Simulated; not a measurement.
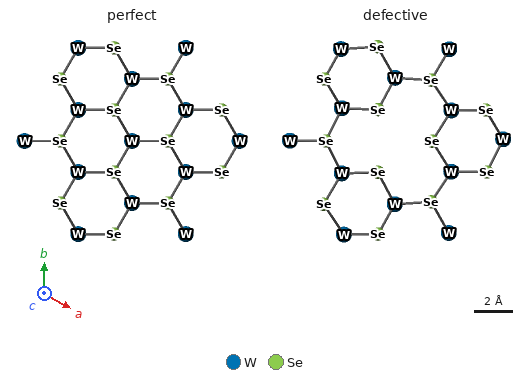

Left: perfect WSe2. Right: the same region with one point defect, after relaxing the atoms in a supercell of 42 sites. The picture is a ball-and-stick view of the atoms within 6.0 Å of one point, in a slice 3.4 Å thick across the line of sight, seen along the c axis.

Level of theory: DFT PBE+D3(BJ), scalar-relativistic, plane waves, PAW. (plane-wave cutoff 420 eV; k-point mesh 2 × 2 × 2; occupations gaussian; smearing width 0.01 eV; collinear spin) The cell is small and the k-mesh coarse, so the numbers are rough. A uniform background neutralises the charged cell. The axes drawn are those of the host's conventional cell.

### Which defect is it?

A tungsten atom is taken out (a vacancy).

The charge state of the cell is −3.

### What does the relaxation do around it?

Around the empty W site the host had 6 Se at 2.53 Å; after relaxation the nearest atoms are 6 Se at 2.52 Å. Of the host's atoms, a tungsten atom moves furthest from its site, by 0.09 Å.

Wall-clock times, where recorded: PBE+D3(BJ) single point (42 atoms), 11 s on 4 threads of Intel Xeon 6975P-C (Granite Rapids); PBE+D3(BJ) relaxation (41 atoms), 11 min on 4 threads of Arm Neoverse V1. This isn't a like-for-like benchmark. The machines were shared, so the times are rough. The program was a development build.
